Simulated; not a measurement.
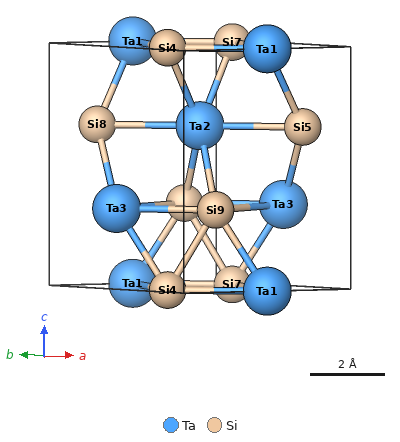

The structure (ball-and-stick view of the cell of the calculation, seen at an oblique angle; atoms are numbered from 1 in the order of the input). An atom can appear more than once, as a periodic image.

## Two runs on TaSi$_{2}$

System: TaSi$_{2}$ (P6₄22, 9 atoms in the cell).
Method of run A: DFT r2SCAN, scalar-relativistic, plane waves, PAW, no spin polarisation.

The structure derives from an entry of the Crystallography Open Database. Text and figures count atoms from 1; the logs count them from 0 in places.

### Input, run A
```yaml
crystal:
  lattice:
    - [4.7839004637, 0.0, 0.0]
    - [-2.3919502318, 4.1429793307, 0.0]
    - [0.0, 0.0, 6.57]
  atoms:
    - { symbol: Ta, position: [0.5, 0.0, 0.0] }
    - { symbol: Ta, position: [0.5, 0.5, 0.6666666667] }
    - { symbol: Ta, position: [0.0, 0.5, 0.3333333333] }
    - { symbol: Si, position: [0.15897, 0.31794, 0.0] }
    - { symbol: Si, position: [0.84103, 0.15897, 0.6666666667] }
    - { symbol: Si, position: [0.68206, 0.84103, 0.3333333333] }
    - { symbol: Si, position: [0.84103, 0.68206, 0.0] }
    - { symbol: Si, position: [0.15897, 0.84103, 0.6666666667] }
    - { symbol: Si, position: [0.31794, 0.15897, 0.3333333333] }
basis:
  ecutwfc: 500
kpoints:
  mp_grid: { grid: [6, 6, 4] }
hamiltonian:
  xc: r2scan
scf:
  occupations: { method: gaussian, width: 0.1 }
output:
  forces: true
  stress: true
  eigenvalues: true
```

Launched with:
```bash
dft run input.yaml --threads 2 --pin off --max-ram 5120MiB --backend cpu --events-out ev --progress --plain --runs-dir out
```

Hardware: 2 threads of AMD EPYC (Zen 3), 189 GiB of memory available, shared host.

### Output, shortened to warnings, some set-up lines, iterations and results (run A)
```
Basis set: ecut = 500 eV, 3281 PW (Γ), exchange–correlation on 144×144×192 points (64 copies of the dense FFT grid, shifted against one another)
Symmetry: 12 space group operations
k-points: 21 of 144 (time reversal used)
Initial density: superposition of atomic densities (neutral atoms: chi_scale 0, normalization atom), corrected by the library's trained network
[...]
SCF iter   1: F=—  HF=-33671.335451 eV  |F-HF|=—  |Δ(HF+E_count)|=         —  Δρ=8.01e-3  dr2=1.13e-1  dr2_τ=1.14e-1  ethr=1.77e-3  ⟨swp⟩=7.2  Hψ=4044  notcnv=0
SCF iter   2: F=—  HF=-33671.488433 eV  |F-HF|=—  |Δ(HF+E_count)|=   1.53e-1  Δρ=4.09e-3  dr2=1.31e-2  dr2_τ=1.91e-3  ethr=1.80e-4  ⟨swp⟩=2.0  Hψ=1578  notcnv=0  defer=60
SCF iter   3: F=—  HF=-33671.494829 eV  |F-HF|=—  |Δ(HF+E_count)|=   6.40e-3  Δρ=1.94e-3  dr2=3.01e-3  dr2_τ=2.66e-4  ethr=2.09e-5  ⟨swp⟩=2.2  Hψ=1057  notcnv=0  defer=39
SCF iter   4: F=—  HF=-33671.496034 eV  |F-HF|=—  |Δ(HF+E_count)|=   1.20e-3  Δρ=1.78e-4  dr2=4.01e-5  dr2_τ=1.74e-6  ethr=4.78e-6  ⟨swp⟩=2.0  Hψ=1208  notcnv=0  defer=39
SCF iter   5: F=—  HF=-33671.496048 eV  |F-HF|=—  |Δ(HF+E_count)|=   1.40e-5  Δρ=3.44e-5  dr2=1.33e-6  dr2_τ=2.45e-7  ethr=6.37e-8  ⟨swp⟩=2.0  Hψ=1211  notcnv=0  defer=39
SCF iter   6: F=—  HF=-33671.496050 eV  |F-HF|=—  |Δ(HF+E_count)|=   2.55e-6  Δρ=1.21e-5  dr2=2.58e-7  dr2_τ=5.57e-9  ethr=1.59e-10  ⟨swp⟩=12.0  Hψ=4332  notcnv=0
SCF iter   7: F=-33671.496050 eV  HF=-33671.496050 eV  |F-HF|=5.31e-10  |Δ(HF+E_count)|=   2.67e-7  Δρ=2.54e-6  dr2=8.46e-9  dr2_τ=8.38e-10  ethr=1.59e-10  ⟨swp⟩=5.9  Hψ=3212 …
SCF 1 converged in 7 iterations: F = -33671.496050 eV  dr2 = 8.46e-9
SCF converged after 7 iterations
Free energy (F): -33671.496050 eV
Harris-Foulkes:  -33671.496050 eV  (|F-HF|=5.31e-10)
Internal energy: -33671.481055 eV  (E = F + TS)
E sigma→0 (E₀):  -33671.488553 eV
Entropy (-TS):   -0.014995 eV (-1.666 meV/atom)
Fermi energy:    15.182905 eV
--- Per-component energies (eV) ---
  E_band       = -301.283739
  E_kinetic    = 1365.192279
  E_local      = -2334.171945  (includes V_loc(G=0)·N_el)
  E_nonlocal   = 190.354923
  E_hartree    = 896.219422
  E_xc         = -933.642216
  E_vxc        = -982.606867  (∫ρ·V_xc dr)
  E_paw        = -28387.092680  (= ΣΔE_a)
  E_vpaw       = -379.054135  (= ΣTr[D̂ρ^β])
  E_aug_tail   = 0.000268  (compensation charges beyond the density's cutoff)
  E_vtau       = 46.565558  (kinetic-family band-sum trace: ∫τ·v_τ [+ j·A + Jᵃ·Aᵃ] dr)
  E_ewald      = -4465.613668
  E_core_change = -2.727439  (= ΣΔE_core)
  E_smearing   = -0.014995  (= −TS)
  E_closure    = 0.000000  (closes the sum)
  Σ components = -33671.496050   (vs F -33671.496050, Δ=0.00e0)
--- Forces (eV/Å), atoms counted from 1 ---
  atom   1  Ta    -0.00000000     0.00000000    -0.00000000
  atom   2  Ta    -0.00000000     0.00000000     0.00000000
  atom   3  Ta    -0.00000000     0.00000000    -0.00000000
  atom   4  Si    -0.00000000    -0.03969021    -0.00000000
  atom   5  Si     0.03437273    -0.01984511     0.00000000
  atom   6  Si     0.03437273     0.01984511    -0.00000000
  atom   7  Si     0.00000000     0.03969021    -0.00000000
  atom   8  Si    -0.03437273     0.01984511     0.00000000
  atom   9  Si    -0.03437273    -0.01984511    -0.00000000
  max |Σ_I F_I| component: 8.33e-17 eV/Å
--- Stress (GPa, compression-positive) ---
       -0.939386      -0.000000      -0.000000
       -0.000000      -0.939386       0.000000
       -0.000000       0.000000      -0.604593
  P = ⅓ Tr σ = -0.8278 GPa (-8.278 kbar)
```

The input of run B differs as follows (lines with − go, lines with + come):
```diff
-    - [4.7839004637, 0.0, 0.0]
-    - [-2.3919502318, 4.1429793307, 0.0]
-    - [0.0, 0.0, 6.57]
+    - [4.7799675377, 0.0, 0.0]
+    - [-2.3899837689, 4.1395733169, 0.0]
+    - [0.0, 0.0, 6.5547553988]
-    - { symbol: Si, position: [0.15897, 0.31794, 0.0] }
-    - { symbol: Si, position: [0.84103, 0.15897, 0.6666666667] }
-    - { symbol: Si, position: [0.68206, 0.84103, 0.3333333333] }
-    - { symbol: Si, position: [0.84103, 0.68206, 0.0] }
-    - { symbol: Si, position: [0.15897, 0.84103, 0.6666666667] }
-    - { symbol: Si, position: [0.31794, 0.15897, 0.3333333333] }
+    - { symbol: Si, position: [0.1582725698, 0.3165451396, 0.0] }
+    - { symbol: Si, position: [0.8417274302, 0.1582725698, 0.6666666667] }
+    - { symbol: Si, position: [0.6834548604, 0.8417274302, 0.3333333333] }
+    - { symbol: Si, position: [0.8417274302, 0.6834548604, 0.0] }
+    - { symbol: Si, position: [0.1582725698, 0.8417274302, 0.6666666667] }
+    - { symbol: Si, position: [0.3165451396, 0.1582725698, 0.3333333333] }
-  mp_grid: { grid: [6, 6, 4] }
+  mp_grid: { grid: [12, 12, 6] }
```

Predict how the results change.

With the same functional and potentials, run B lies 0.06 meV per atom lower (other lines of the input change too). The pressure goes from −0.83 to −0.02 GPa. The largest force goes from 0.040 to 0.002 eV/Å. The volume per atom goes from 14.47 to 14.41 Å³. The number of SCF iterations is the same. The irreducible k-points go from 21 to 76. The plane waves at Γ go from 3281 to 3269. On the same kind of shared host run B took about 3.2 times as long.

### Output, shortened to warnings, some set-up lines, iterations and results (run B)
```
Basis set: ecut = 500 eV, 3269 PW (Γ), exchange–correlation on 144×144×192 points (64 copies of the dense FFT grid, shifted against one another)
Symmetry: 12 space group operations
k-points: 76 of 864 (time reversal used)
Initial density: superposition of atomic densities (neutral atoms: chi_scale 0, normalization atom), corrected by the library's trained network
[...]
SCF iter   1: F=—  HF=-33671.335931 eV  |F-HF|=—  |Δ(HF+E_count)|=         —  Δρ=8.22e-3  dr2=1.20e-1  dr2_τ=1.17e-1  ethr=1.77e-3  ⟨swp⟩=7.1  Hψ=14840  notcnv=0
SCF iter   2: F=—  HF=-33671.489950 eV  |F-HF|=—  |Δ(HF+E_count)|=   1.54e-1  Δρ=4.39e-3  dr2=1.86e-2  dr2_τ=1.55e-3  ethr=1.90e-4  ⟨swp⟩=2.0  Hψ=5691  notcnv=0  defer=237
SCF iter   3: F=—  HF=-33671.495979 eV  |F-HF|=—  |Δ(HF+E_count)|=   6.03e-3  Δρ=1.68e-3  dr2=2.64e-3  dr2_τ=2.51e-4  ethr=2.95e-5  ⟨swp⟩=2.0  Hψ=4337  notcnv=0  defer=237
SCF iter   4: F=—  HF=-33671.496587 eV  |F-HF|=—  |Δ(HF+E_count)|=   6.08e-4  Δρ=1.99e-4  dr2=5.37e-5  dr2_τ=3.23e-6  ethr=4.18e-6  ⟨swp⟩=2.0  Hψ=4362  notcnv=0  defer=237
SCF iter   5: F=—  HF=-33671.496620 eV  |F-HF|=—  |Δ(HF+E_count)|=   3.32e-5  Δρ=4.24e-5  dr2=2.61e-6  dr2_τ=1.50e-7  ethr=8.53e-8  ⟨swp⟩=2.0  Hψ=4367  notcnv=0  defer=237
SCF iter   6: F=—  HF=-33671.496624 eV  |F-HF|=—  |Δ(HF+E_count)|=   3.38e-6  Δρ=1.25e-5  dr2=3.01e-7  dr2_τ=2.41e-8  ethr=4.15e-9  ⟨swp⟩=2.0  Hψ=4379  notcnv=0  defer=237
SCF iter   7: F=-33671.496624 eV  HF=-33671.496624 eV  |F-HF|=4.95e-9  |Δ(HF+E_count)|=   1.60e-7  Δρ=3.55e-6  dr2=1.92e-8  dr2_τ=1.05e-9  ethr=1.59e-10  ⟨swp⟩=11.9  Hψ=14809 …
SCF 1 converged in 7 iterations: F = -33671.496624 eV  dr2 = 1.92e-8
SCF converged after 7 iterations
Free energy (F): -33671.496624 eV
Harris-Foulkes:  -33671.496624 eV  (|F-HF|=4.95e-9)
Internal energy: -33671.481680 eV  (E = F + TS)
E sigma→0 (E₀):  -33671.489152 eV
Entropy (-TS):   -0.014944 eV (-1.660 meV/atom)
Fermi energy:    15.271004 eV
--- Per-component energies (eV) ---
  E_band       = -297.143095
  E_kinetic    = 1366.325235
  E_local      = -2326.998426  (includes V_loc(G=0)·N_el)
  E_nonlocal   = 190.622735
  E_hartree    = 894.387752
  E_xc         = -934.089183
  E_vxc        = -983.236151  (∫ρ·V_xc dr)
  E_paw        = -28387.234754  (= ΣΔE_a)
  E_vpaw       = -379.221228  (= ΣTr[D̂ρ^β])
  E_aug_tail   = 0.000264  (compensation charges beyond the density's cutoff)
  E_vtau       = 46.594652  (kinetic-family band-sum trace: ∫τ·v_τ [+ j·A + Jᵃ·Aᵃ] dr)
  E_ewald      = -4471.767864
  E_core_change = -2.727439  (= ΣΔE_core)
  E_smearing   = -0.014944  (= −TS)
  E_closure    = -0.000000  (closes the sum)
  Σ components = -33671.496624   (vs F -33671.496624, Δ=0.00e0)
--- Forces (eV/Å), atoms counted from 1 ---
  atom   1  Ta    -0.00000000    -0.00000000    -0.00000000
  atom   2  Ta     0.00000000     0.00000000     0.00000000
  atom   3  Ta     0.00000000     0.00000000    -0.00000000
  atom   4  Si    -0.00000000     0.00193393     0.00000000
  atom   5  Si    -0.00167483     0.00096696     0.00000000
  atom   6  Si    -0.00167483    -0.00096696    -0.00000000
  atom   7  Si     0.00000000    -0.00193393    -0.00000000
  atom   8  Si     0.00167483    -0.00096696     0.00000000
  atom   9  Si     0.00167483     0.00096696    -0.00000000
  max |Σ_I F_I| component: 1.92e-17 eV/Å
--- Stress (GPa, compression-positive) ---
       -0.033234       0.000000      -0.000000
        0.000000      -0.033234      -0.000000
       -0.000000      -0.000000       0.010059
  P = ⅓ Tr σ = -0.0188 GPa (-0.188 kbar)
```

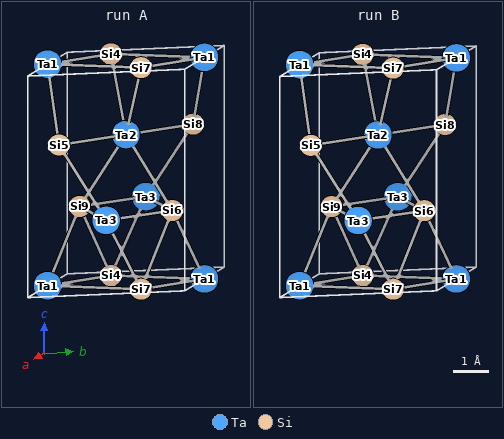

The two input geometries at one scale (ball-and-stick view of the cell of the calculation, seen slightly off an axis). The largest moves relative to the cell, 0.006 Å, are those of Si4, Si5, Si6, Si7, Si8 and Si9. Ta stays in place. The drawn cell changes as follows: a = b 4.784 → 4.780 Å (−0.1 %), c 6.570 → 6.555 Å (−0.2 %); the volume changes by −0.4 %. Among the contacts that change: Si4–Si7 2.634 → 2.621 Å, Si4–Si5 2.556 → 2.548 Å, Ta1–Si4 2.731 → 2.726 Å.

### The two runs side by side

```csv
quantity,run A,run B
outcome,converged,converged
free energy per atom (eV),−3741.2773,−3741.2774
"energy per atom, smearing taken to zero (eV)",−3741.2765,−3741.2766
gap on the mesh (eV),0.00,0.00
pressure (GPa),−0.83,−0.02
volume per atom (Å³),14.47,14.41
largest force (eV/Å),0.040,0.002
SCF iterations,7,7
irreducible k-points,21,76
plane waves at Γ,3281,3269
wall time (shared host),23 s,74 s
```

For both runs: Spin–orbit coupling is left out, which matters for Ta.
